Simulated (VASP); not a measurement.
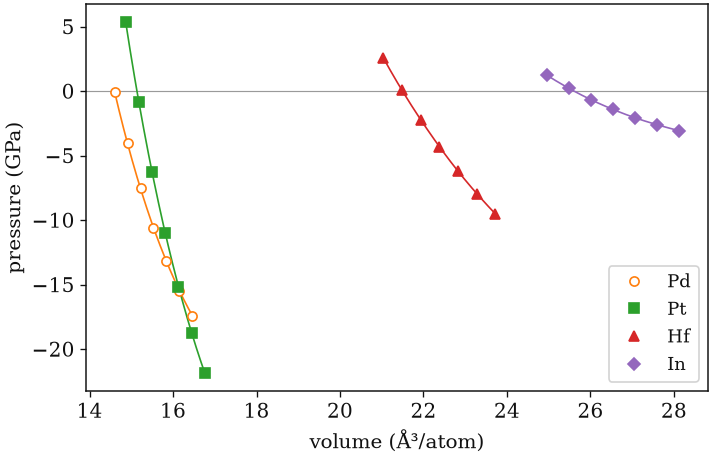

How it was computed, with VASP 6.6.1: plane-wave DFT, no spin polarisation; energies at scaled volumes of the given cell, shape and fractions fixed, counted from the fit's minimum, third-order Birch-Murnaghan fit. Level: PBEsol.

occupations Fermi–Dirac; smearing width 0.05 eV; potentials VASP PAW PBE potentials, recommended; wave cutoff 520 eV.

Figure. Pressure against volume, with one curve for each element, for Hf, In, Pd and Pt (all in space group P6_3/mmc (No. 194)).

Settings that differ: Pd: k mesh 11×11×6; Pt: k mesh 11×11×6; Hf: k mesh 10×10×5; In: k mesh 9×9×5.

The fitted equilibrium volumes, smallest first, are Pd 14.605, Pt 15.143, Hf 21.504, In 25.657 Å³/atom. The fitted bulk moduli, smallest first, are In 44.1, Hf 114.8, Pd 202.5, Pt 282.7 GPa. For Pd, the pressure falls from −0.04 GPa at volume 14.60 Å³/atom to −17.41 GPa at 16.46 Å³/atom. For Pt, the pressure falls from 5.36 GPa at volume 14.87 Å³/atom to −21.88 GPa at 16.76 Å³/atom, and changes sign near 15.14 Å³/atom. For Hf, the pressure falls from 2.58 GPa at volume 21.04 Å³/atom to −9.52 GPa at 23.72 Å³/atom, and changes sign near 21.50 Å³/atom.

Keep in mind: the fit and the printed pressures may not fully agree, or the minimum may lie near the end of the range (Pd); spin-orbit coupling left out, heavy elements (Pt); the atomic fractions, and in a volume scan the shape, are frozen while scaling, which makes layered, chain and framework solids too stiff.

Wall-clock times with 2 atoms in the input: PBEsol single point (4 runs), 12 to 33 s each; PBEsol equation of state (27 runs), 12 s to 3.6 min each. They ran on one MPI rank of various AMD EPYC and Intel Xeon processors. Launch command: `mpirun -np 1 vasp_std > vasp.out`. The times give a sense of scale, and aren't a controlled comparison. The hosts were shared with other jobs.
